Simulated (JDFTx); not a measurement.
**Run report: NbB2, geometry relaxation (part 2 of 2)**

Continued. System: NbB2 (P6/mmm, 3 atoms in the cell). Method: Kohn-Sham DFT of a periodic cell, RPBE, PseudoDojo-SR-PBE-0.5-standard, no spin polarisation (JDFTx 1.7.0 (patched build)); cutoff 1115.67 eV, 10×10×8 k-mesh, fermi-dirac of 0.05 eV. The structure derives from an entry of the Crystallography Open Database.

Geometry of the input (Å; fractional positions):
```
3.0860  0.0000  0.0000
-1.5430  2.6726  0.0000
0.0000  0.0000  3.3060
Nb 0.0000  0.0000  0.0000
B  0.6667  0.3333  0.5000
B  0.3333  0.6667  0.5000
```

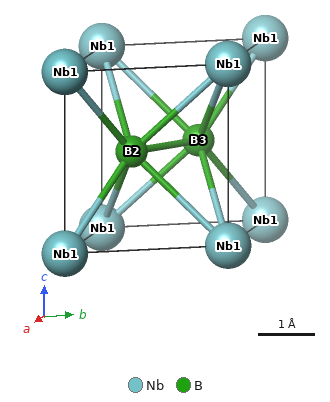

**Figure 1.** The geometry at step 4 of the log (ball-and-stick view of the cell of the calculation, seen slightly off an axis; atoms are numbered from 1 in the order of the input).

What the program printed, continued:
```
-------------------------------------
     Etot =      -63.1917084241886045
       TS =        0.0003681790429055
-------------------------------------
        F =      -63.1920766032315129

LatticeMinimize: Iter:   3  F: -63.192076603231513  |grad|_K:  5.858e-04  alpha:  1.000e+00  linmin: -8.226e-01

#--- Lowdin population analysis ---
# oxidation-state Nb +0.631
# oxidation-state B -0.297 -0.297

-------- Electronic minimization -----------
Will mix electronic density at each iteration.
	FillingsUpdate:  mu: +0.673842877  nElectrons: 19.000000
	FillingsUpdate:  mu: +0.673620316  nElectrons: 19.000000
SCF: Cycle:  0   F: -63.192078616331841   dF: -1.228e-06   |Residual|: 1.577e-04   |deigs|: 4.194e-06
	FillingsUpdate:  mu: +0.673625752  nElectrons: 19.000000
SCF: Cycle:  1   F: -63.192078677512384   dF: -6.118e-08   |Residual|: 8.115e-05   |deigs|: 1.386e-05
	FillingsUpdate:  mu: +0.673627112  nElectrons: 19.000000
SCF: Cycle:  2   F: -63.192078688452924   dF: -1.094e-08   |Residual|: 2.211e-05   |deigs|: 5.309e-06
	FillingsUpdate:  mu: +0.673627122  nElectrons: 19.000000
SCF: Cycle:  3   F: -63.192078691464950   dF: -3.012e-09   |Residual|: 7.070e-06   |deigs|: 2.239e-06
	FillingsUpdate:  mu: +0.673627243  nElectrons: 19.000000
SCF: Cycle:  4   F: -63.192078692223397   dF: -7.584e-10   |Residual|: 2.627e-06   |deigs|: 5.074e-06
	FillingsUpdate:  mu: +0.673627381  nElectrons: 19.000000
SCF: Cycle:  5   F: -63.192078692478020   dF: -2.546e-10   |Residual|: 8.583e-07   |deigs|: 6.205e-06
SCF: Converged (|Delta E|<1.000000e-09 for 2 iters).

Setting wave functions to eigenvectors of Hamiltonian
# Lattice vectors:
R =
[      5.88352     -2.94176            0  ]
[            0      5.09528            0  ]
[            0            0      6.31655  ]
unit cell volume = 189.358

# Strain tensor in Cartesian coordinates:
[   0.00888643            0            0  ]
[            0   0.00888643            0  ]
[            0            0    0.0110628  ]

# Stress tensor in Cartesian coordinates [Eh/a0^3]:
[   4.0395e-06            0            0  ]
[            0   4.0395e-06            0  ]
[            0            0 -9.64463e-06  ]

# Ionic positions in cartesian coordinates:
ion Nb   0.000000000000000   0.000000000000000  -0.000000000000000 1
ion B   2.941758884810864   1.698425284050991   3.158274311927743 1
ion B  -0.000000000000000   3.396850568101982   3.158274311927743 1

# Forces in Cartesian coordinates:
force Nb  -0.000000000000000  -0.000000000000000  -0.000000000000000 1
force B  -0.000000000000000   0.000000000000000   0.000000000000000 1
force B  -0.000000000000000  -0.000000000000000  -0.000000000000000 1

# Energy components:
   Eewald =      -56.7610845699620015
       EH =        7.9864220519737357
     Eloc =      -34.0391431478564499
      Enl =        7.8179212345444560
      Exc =      -15.6253770611055014
 Exc_core =        5.0756168022181409
       KE =       22.3539347369792942
-------------------------------------
     Etot =      -63.1917099532083171
       TS =        0.0003687392697001
-------------------------------------
        F =      -63.1920786924780202

LatticeMinimize: Iter:   4  F: -63.192078692478020  |grad|_K:  3.732e-04  alpha:  1.000e+00  linmin: -9.977e-01

#--- Lowdin population analysis ---
# oxidation-state Nb +0.632
# oxidation-state B -0.297 -0.297

-------- Electronic minimization -----------
Will mix electronic density at each iteration.
	FillingsUpdate:  mu: +0.673627381  nElectrons: 19.000000
	FillingsUpdate:  mu: +0.673429653  nElectrons: 19.000000
SCF: Cycle:  0   F: -63.192079966882446   dF: -3.344e-06   |Residual|: 2.569e-04   |deigs|: 2.908e-06
	FillingsUpdate:  mu: +0.673432608  nElectrons: 19.000000
SCF: Cycle:  1   F: -63.192080114181962   dF: -1.473e-07   |Residual|: 1.343e-04   |deigs|: 1.234e-05
	FillingsUpdate:  mu: +0.673433902  nElectrons: 19.000000
SCF: Cycle:  2   F: -63.192080146022512   dF: -3.184e-08   |Residual|: 2.798e-05   |deigs|: 7.575e-06
	FillingsUpdate:  mu: +0.673433749  nElectrons: 19.000000
SCF: Cycle:  3   F: -63.192080154111963   dF: -8.089e-09   |Residual|: 1.228e-05   |deigs|: 1.477e-06
	FillingsUpdate:  mu: +0.673434193  nElectrons: 19.000000
SCF: Cycle:  4   F: -63.192080156270769   dF: -2.159e-09   |Residual|: 4.447e-06   |deigs|: 3.492e-06
	FillingsUpdate:  mu: +0.673434344  nElectrons: 19.000000
SCF: Cycle:  5   F: -63.192080156995793   dF: -7.250e-10   |Residual|: 1.647e-06   |deigs|: 3.540e-06
	FillingsUpdate:  mu: +0.673434329  nElectrons: 19.000000
SCF: Cycle:  6   F: -63.192080157204877   dF: -2.091e-10   |Residual|: 4.639e-07   |deigs|: 4.264e-06
SCF: Converged (|Delta E|<1.000000e-09 for 2 iters).

Setting wave functions to eigenvectors of Hamiltonian
# Lattice vectors:
R =
[       5.8807     -2.94035            0  ]
[            0      5.09284            0  ]
[            0            0      6.32322  ]
unit cell volume = 189.377

# Strain tensor in Cartesian coordinates:
[   0.00840328            0            0  ]
[            0   0.00840328            0  ]
[            0            0    0.0121312  ]

# Stress tensor in Cartesian coordinates [Eh/a0^3]:
[ -2.41091e-07            0            0  ]
[            0 -2.41091e-07            0  ]
[            0            0 -1.58593e-06  ]

# Ionic positions in cartesian coordinates:
ion Nb   0.000000000000000   0.000000000000000  -0.000000000000000 1
ion B   2.940350084384974   1.697611912745847   3.161611698699347 1
ion B  -0.000000000000000   3.395223825491695   3.161611698699347 1

# Forces in Cartesian coordinates:
force Nb  -0.000000000000000  -0.000000000000000   0.000000000000000 1
force B   0.000000000000000   0.000000000000000  -0.000000000000000 1
force B  -0.000000000000000  -0.000000000000000  -0.000000000000000 1

# Energy components:
   Eewald =      -56.7588641331558961
       EH =        7.9869128362114328
     Eloc =      -34.0419706145651233
      Enl =        7.8178277162131451
      Exc =      -15.6253651716320761
 Exc_core =        5.0756167976711914
       KE =       22.3541316090300803
-------------------------------------
     Etot =      -63.1917109602272546
       TS =        0.0003691969776258
-------------------------------------
        F =      -63.1920801572048774

LatticeMinimize: Iter:   5  F: -63.192080157204877  |grad|_K:  5.401e-05  alpha:  1.000e+00  linmin: -7.097e-01

#--- Lowdin population analysis ---
# oxidation-state Nb +0.632
# oxidation-state B -0.298 -0.298

-------- Electronic minimization -----------
Will mix electronic density at each iteration.
	FillingsUpdate:  mu: +0.673434329  nElectrons: 19.000000
	FillingsUpdate:  mu: +0.673259956  nElectrons: 19.000000
SCF: Cycle:  0   F: -63.192080138646737   dF: -5.217e-08   |Residual|: 4.663e-05   |deigs|: 2.001e-06
	FillingsUpdate:  mu: +0.673265096  nElectrons: 19.000000
SCF: Cycle:  1   F: -63.192080161222684   dF: -2.258e-08   |Residual|: 2.737e-05   |deigs|: 1.079e-05
	FillingsUpdate:  mu: +0.673267327  nElectrons: 19.000000
SCF: Cycle:  2   F: -63.192080162627420   dF: -1.405e-09   |Residual|: 1.150e-05   |deigs|: 4.820e-06
	FillingsUpdate:  mu: +0.673266903  nElectrons: 19.000000
SCF: Cycle:  3   F: -63.192080162793097   dF: -1.657e-10   |Residual|: 6.304e-06   |deigs|: 2.529e-06
	FillingsUpdate:  mu: +0.673267469  nElectrons: 19.000000
SCF: Cycle:  4   F: -63.192080162915936   dF: -1.228e-10   |Residual|: 1.341e-06   |deigs|: 5.595e-06
SCF: Converged (|Delta E|<1.000000e-09 for 2 iters).

Setting wave functions to eigenvectors of Hamiltonian
# Lattice vectors:
R =
[      5.88082     -2.94041            0  ]
[            0      5.09294            0  ]
[            0            0      6.32432  ]
unit cell volume = 189.418

# Strain tensor in Cartesian coordinates:
[   0.00842442            0            0  ]
[            0   0.00842442            0  ]
[            0            0    0.0123066  ]

# Stress tensor in Cartesian coordinates [Eh/a0^3]:
[  1.35485e-06            0            0  ]
[            0  1.35485e-06            0  ]
[            0            0  9.63836e-07  ]

# Ionic positions in cartesian coordinates:
ion Nb   0.000000000000000   0.000000000000000  -0.000000000000000 1
ion B   2.940411722685104   1.697647499635021   3.162159505081971 1
ion B  -0.000000000000000   3.395294999270043   3.162159505081971 1

# Forces in Cartesian coordinates:
force Nb  -0.000000000000000  -0.000000000000000  -0.000000000000000 1
force B  -0.000000000000000   0.000000000000000   0.000000000000000 1
force B  -0.000000000000000  -0.000000000000000  -0.000000000000000 1

# Energy components:
   Eewald =      -56.7547558953876745
       EH =        7.9881982072542383
     Eloc =      -34.0468263052359319
      Enl =        7.8178004318676679
      Exc =      -15.6251010750208241
 Exc_core =        5.0756167980667044
       KE =       22.3533569542720620
-------------------------------------
     Etot =      -63.1917108841837631
       TS =        0.0003692787321706
-------------------------------------
        F =      -63.1920801629159357

LatticeMinimize: Iter:   6  F: -63.192080162915936  |grad|_K:  7.143e-05  alpha:  1.000e+00  linmin:  5.936e-01

#--- Lowdin population analysis ---
# oxidation-state Nb +0.632
# oxidation-state B -0.298 -0.298

-------- Electronic minimization -----------
Will mix electronic density at each iteration.
	FillingsUpdate:  mu: +0.673267469  nElectrons: 19.000000
	FillingsUpdate:  mu: +0.673372670  nElectrons: 19.000000
SCF: Cycle:  0   F: -63.192080160730306   dF: -1.627e-09   |Residual|: 1.906e-05   |deigs|: 2.073e-06
	FillingsUpdate:  mu: +0.673370398  nElectrons: 19.000000
SCF: Cycle:  1   F: -63.192080177987769   dF: -1.726e-08   |Residual|: 2.001e-05   |deigs|: 5.179e-06
	FillingsUpdate:  mu: +0.673369202  nElectrons: 19.000000
SCF: Cycle:  2   F: -63.192080178532805   dF: -5.450e-10   |Residual|: 1.211e-05   |deigs|: 3.271e-06
	FillingsUpdate:  mu: +0.673368792  nElectrons: 19.000000
SCF: Cycle:  3   F: -63.192080178645263   dF: -1.125e-10   |Residual|: 7.250e-06   |deigs|: 2.546e-06
SCF: Converged (|Delta E|<1.000000e-09 for 2 iters).

Setting wave functions to eigenvectors of Hamiltonian
# Lattice vectors:
R =
[      5.88051     -2.94025            0  ]
[            0      5.09267            0  ]
[            0            0       6.3241  ]
unit cell volume = 189.391

# Strain tensor in Cartesian coordinates:
[   0.00837015            0            0  ]
[            0   0.00837015            0  ]
[            0            0    0.0122717  ]

# Stress tensor in Cartesian coordinates [Eh/a0^3]:
[  -2.3808e-07            0            0  ]
[            0  -2.3808e-07            0  ]
[            0            0 -3.37154e-07  ]

# Ionic positions in cartesian coordinates:
ion Nb   0.000000000000000   0.000000000000000  -0.000000000000000 1
ion B   2.940253501098237   1.697556150359250   3.162050693667260 1
ion B  -0.000000000000000   3.395112300718500   3.162050693667260 1

# Forces in Cartesian coordinates:
force Nb   0.000000000000000   0.000000000000000   0.000000000000000 1
force B   0.000000000000000   0.000000000000000   0.000000000000000 1
force B  -0.000000000000000   0.000000000000000   0.000000000000000 1

# Energy components:
   Eewald =      -56.7574382020873500
       EH =        7.9873041751764742
     Eloc =      -34.0435971685266452
      Enl =        7.8177988260933109
      Exc =      -15.6252780483230271
 Exc_core =        5.0756167974525690
       KE =       22.3538826674829636
-------------------------------------
     Etot =      -63.1917109527317109
       TS =        0.0003692259135494
-------------------------------------
        F =      -63.1920801786452628

LatticeMinimize: Iter:   7  F: -63.192080178645263  |grad|_K:  1.587e-05  alpha:  1.000e+00  linmin:  9.354e-01
LatticeMinimize: Converged (|Delta F|<1.000000e-06 for 2 iters).

#--- Lowdin population analysis ---
# oxidation-state Nb +0.632
# oxidation-state B -0.298 -0.298

Dumping 'run.eigStats' ...
	eMin: -1.378695 at state 0 ( [ +0.000000 +0.000000 +0.000000 ] spin 0 )
	HOMO: +0.673048 at state 38 ( [ +0.100000 +0.200000 +0.375000 ] spin 0 )
	mu  : +0.673369
	LUMO: +0.673657 at state 3 ( [ +0.000000 +0.000000 +0.375000 ] spin 0 )
	eMax: +1.034978 at state 66 ( [ +0.300000 +0.300000 +0.125000 ] spin 0 )
	HOMO-LUMO gap: +0.000609
	Optical gap  : +0.003236 at state 3 ( [ +0.000000 +0.000000 +0.375000 ] spin 0 )
Done!
```

Trajectory as extended XYZ (Å, eV, eV/Å), 8 frames, from step=0 to step=7:
```
3
Lattice="3.0860 0.0000 0.0000 -1.5430 2.6726 0.0000 0.0000 0.0000 3.3060" Properties=species:S:1:pos:R:3:forces:R:3 step=0 energy=-1719.52326
Nb    0.0000    0.0000    0.0000    0.0000   0.0000   0.0000
B     1.5430    0.8909    1.6530    0.0000   0.0000   0.0000
B     0.0000    1.7817    1.6530    0.0000   0.0000   0.0000
3
Lattice="3.0911 0.0000 0.0000 -1.5455 2.6770 0.0000 0.0000 0.0000 3.3115" Properties=species:S:1:pos:R:3:forces:R:3 step=1 energy=-1719.52984
Nb    0.0000    0.0000    0.0000    0.0000   0.0000   0.0000
B     1.5455    0.8923    1.6557    0.0000   0.0000   0.0000
B     0.0000    1.7846    1.6557    0.0000   0.0000   0.0000
3
Lattice="3.1138 0.0000 0.0000 -1.5569 2.6966 0.0000 0.0000 0.0000 3.3367" Properties=species:S:1:pos:R:3:forces:R:3 step=2 energy=-1719.54387
Nb    0.0000    0.0000    0.0000    0.0000   0.0000   0.0000
B     1.5569    0.8989    1.6684    0.0000   0.0000   0.0000
B     0.0000    1.7978    1.6684    0.0000   0.0000   0.0000
3
Lattice="3.1142 0.0000 0.0000 -1.5571 2.6970 0.0000 0.0000 0.0000 3.3403" Properties=species:S:1:pos:R:3:forces:R:3 step=3 energy=-1719.54400
Nb    0.0000    0.0000    0.0000    0.0000   0.0000   0.0000
B     1.5571    0.8990    1.6701    0.0000   0.0000   0.0000
B     0.0000    1.7980    1.6701    0.0000   0.0000   0.0000
3
Lattice="3.1134 0.0000 0.0000 -1.5567 2.6963 0.0000 0.0000 0.0000 3.3426" Properties=species:S:1:pos:R:3:forces:R:3 step=4 energy=-1719.54406
Nb    0.0000    0.0000    0.0000    0.0000   0.0000   0.0000
B     1.5567    0.8988    1.6713    0.0000   0.0000   0.0000
B     0.0000    1.7975    1.6713    0.0000   0.0000   0.0000
3
Lattice="3.1119 0.0000 0.0000 -1.5560 2.6950 0.0000 0.0000 0.0000 3.3461" Properties=species:S:1:pos:R:3:forces:R:3 step=5 energy=-1719.54410
Nb    0.0000    0.0000    0.0000    0.0000   0.0000   0.0000
B     1.5560    0.8983    1.6731    0.0000   0.0000   0.0000
B     0.0000    1.7967    1.6731    0.0000   0.0000   0.0000
3
Lattice="3.1120 0.0000 0.0000 -1.5560 2.6951 0.0000 0.0000 0.0000 3.3467" Properties=species:S:1:pos:R:3:forces:R:3 step=6 energy=-1719.54410
Nb    0.0000    0.0000    0.0000    0.0000   0.0000   0.0000
B     1.5560    0.8984    1.6733    0.0000   0.0000   0.0000
B     0.0000    1.7967    1.6733    0.0000   0.0000   0.0000
3
Lattice="3.1118 0.0000 0.0000 -1.5559 2.6949 0.0000 0.0000 0.0000 3.3466" Properties=species:S:1:pos:R:3:forces:R:3 step=7 energy=-1719.54410
Nb    0.0000    0.0000    0.0000    0.0000   0.0000   0.0000
B     1.5559    0.8983    1.6733    0.0000   0.0000   0.0000
B     0.0000    1.7966    1.6733    0.0000   0.0000   0.0000
```

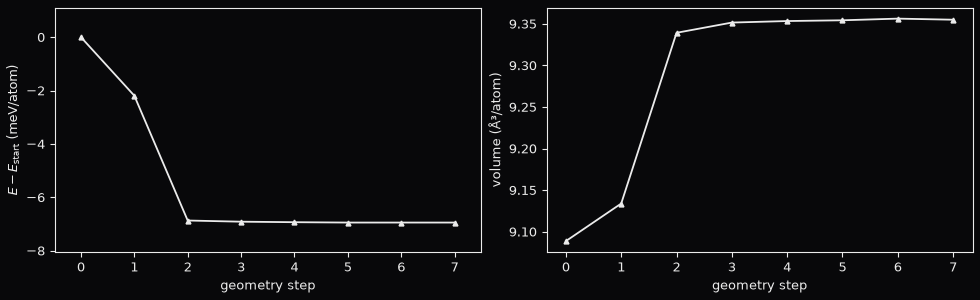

**Figure 2.** Progress of the relaxation, step by step (steps are counted from 0).

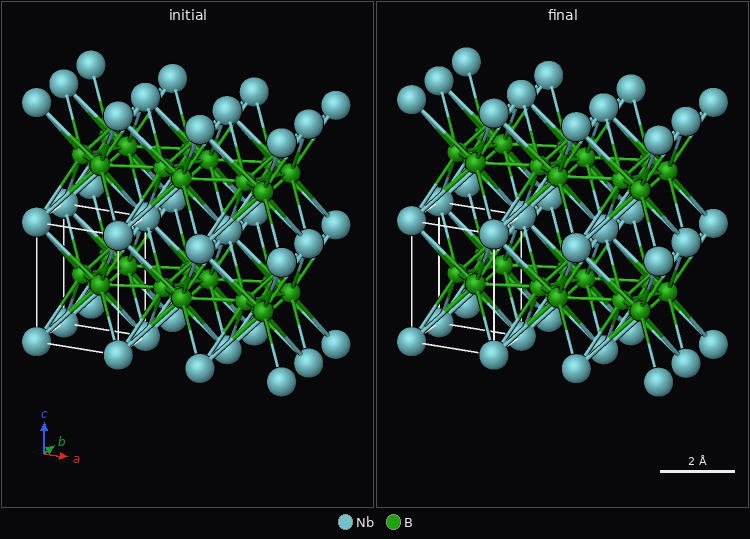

**Figure 3.** Before (left) and after (right) the relaxation, at one scale (ball-and-stick view of the cell of the calculation, repeated 3 × 2 × 2, seen slightly off an axis). The atoms keep their places relative to the cell (all moves are under 0.005 Å). The volume changes by +2.9 %, with a = b 3.086 → 3.112 Å (+0.8 %), c 3.306 → 3.347 Å (+1.2 %). Among the contacts that change: Nb1–B2 2.430 → 2.455 Å, B2–B3 1.782 → 1.797 Å. The space group stays P6/mmm (No. 191). The energy falls by 6.9 meV per atom in 7 geometry steps. All forces vanish by symmetry, so only the cell relaxes. (Atoms are counted from 1 in the order of the input.)

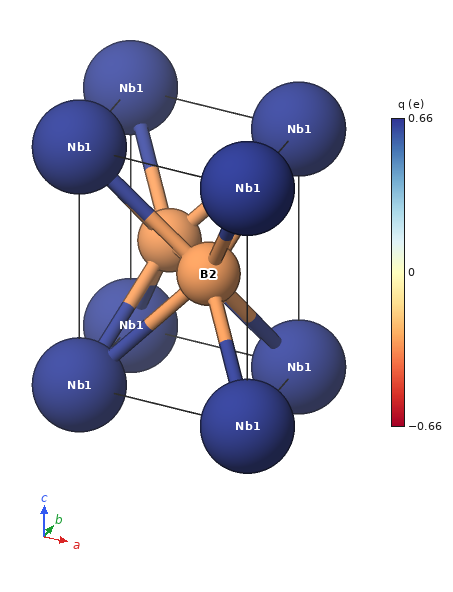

**Figure 4.** Löwdin charges, as the colour of each atom (ball-and-stick view of the cell of the calculation, seen slightly off an axis; atoms are numbered from 1 in the order of the input). By element: Nb +0.63 and B −0.30 e.

Results in brief:

| quantity | value |
| --- | --- |
| outcome | converged |
| space group (tolerance 0.01 Å) | P6/mmm (191) |
| electrons treated | 19 |
| free energy | −1719.5441 eV |
| Fermi energy | 18.323 eV |
| gap on the k-point mesh | none (metallic) |
| pressure | 0.01 GPa |
| final volume | 28.06 Å³ |
| largest force (length of the vector) at the end | under 0.001 eV/Å |
| final cell | a = 3.112 Å, b = 3.112 Å, c = 3.347 Å, α = 90.00°, β = 90.00°, γ = 120.00° |

Hardware used: one thread of Intel Xeon Platinum 8488C (Sapphire Rapids). The host was shared with other jobs.
